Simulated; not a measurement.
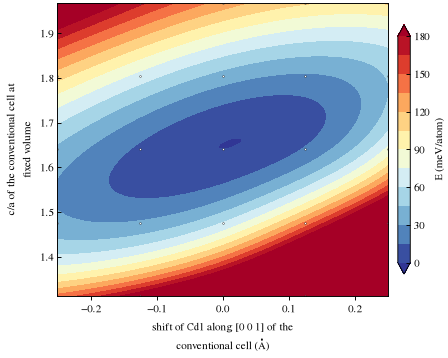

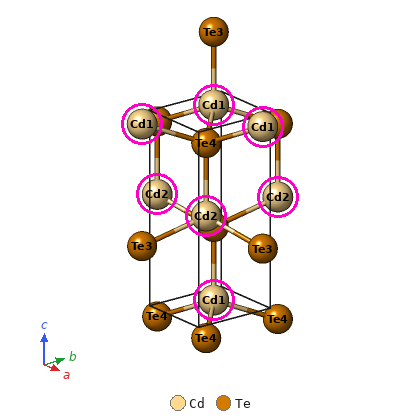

Energy landscape of CdTe (P6_3mc, No. 186; 4 atoms in the cell). The energy is mapped over a free internal coordinate and the cell. The first coordinate is: shift of Cd1 along [0 0 1] of the conventional cell, Cartesian (0 0 1), its symmetry partners moved as symmetry demands (measured in the relaxed cell); the second: c/a of the conventional cell at fixed volume. Nothing is relaxed (all other coordinates fixed). The scan uses a 5 × 5 grid. Points are written as (first, second). Energies: meV/atom, counted from the lowest grid point. The band gap closes in part of the range. Method: DFT PBE, scalar-relativistic, plane waves, PAW. Settings: cutoff 420 eV, k-mesh 9×9×4 in the order of the run's cell vectors, gaussian smearing 0.05 eV, no spin polarisation.

The picture shows filled contours, dots at the grid points, one colour for all values above the top of the scale. Between grid points the surface is interpolated. The second picture is the structure at the lowest point

Q: Summarise what can be read from the map.

A: The lowest grid point is at (0.000 Å, 1.640). No other kind of well shows on this grid. The highest grid point, (0.250 Å, 1.312), lies 833 meV/atom above the lowest. Round the minimum the valley is strongly tilted: raising the first coordinate shifts the best value of the second coordinate upwards (coupling k₁₂/√(k₁₁k₂₂) about −0.6).

Grid values (meV/atom):

```
second ↓, first →  −0.250  −0.125  0.000  0.125  0.250
            1.968     221     169    129    107    107
            1.804     111      69     39     28     46
            1.640      42      12      0     17     79
            1.476      34      32     60    137    289
            1.312     140     198    313    511    833
```

Each point was launched as `dft run input.yaml --threads 1 --pin off --max-ram 2048MiB --backend cpu --events-out ev --progress --plain --runs-dir out`. The whole map (25 points run) took 17 min on 1 thread of Arm Neoverse N1 (shared host).

PAW datasets: the set soft_1.
